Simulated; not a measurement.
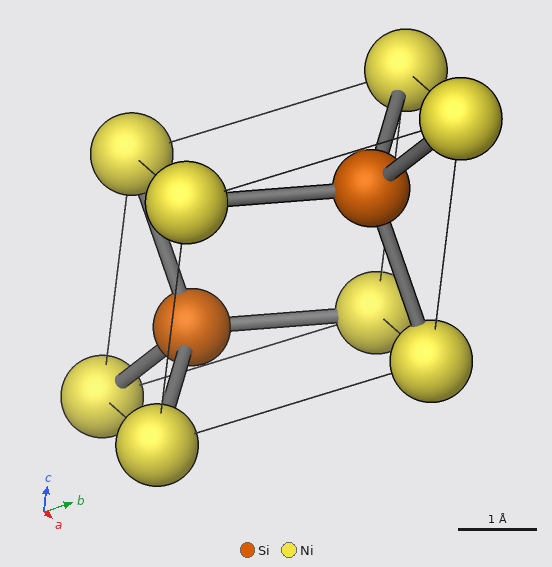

This ball-and-stick model is shown slightly off an axis. The simulation cell is outlined; an atom on or near a face, edge or corner is repeated at each equivalent position.

Full input:
```yaml
crystal:
  lattice:
    - [0.0, 2.911361232, 2.6957048444]
    - [2.911361232, 0.0, 2.6957048444]
    - [2.911361232, 2.911361232, 0.0]
  atoms:
    - { symbol: Si, position: [0.25, 0.25, 0.25] }
    - { symbol: Si, position: [0.75, 0.75, 0.75] }
    - { symbol: Ni, position: [0.0, 0.0, 0.0] }
basis:
  ecutwfc: 420
kpoints:
  mp_grid: { grid: [16, 16, 16] }
hamiltonian:
  xc: pbesol
scf:
  occupations: { method: gaussian, width: 0.15 }
output:
  forces: true
  stress: true
  eigenvalues: true
```
Run as:
```sh
dft run input.yaml --threads 2 --pin off --max-ram 5120MiB --backend cpu --events-out ev --progress --plain --runs-dir out
```

Results below were computed with an electronic-structure code, DFT PBEsol, scalar-relativistic, plane waves, PAW; the settings were wavefunction cutoff 420 eV, a 16×16×16 k-point grid, Gaussian smearing of 0.15 eV, no spin polarisation (a spin-restricted run, not always the ground state).

**Does it come out as a metal, or with a gap?**

No gap: in this calculation bands cross the Fermi level.

**Under what pressure is the structure?**

The computed pressure is -17.2 GPa (stretched: it would shrink). The stress isn't hydrostatic: its largest component is 18.5 GPa in size.

The initial geometry was a structure as deposited in the Crystallography Open Database. The cell was then strained or its atoms displaced on purpose. A calculation with the program used it as input.

At this level of theory the run's own cell isn't at rest (stretched, at -17 GPa), so its distances can differ from those at equilibrium, the more so the softer the solid.

Run time: the PBEsol single point behind this (3 atoms in its input) took 13 s (wall time) on 2 threads of Arm Neoverse N1, with a peak memory of 0.49 GiB. The host was shared, and the program was a development build.
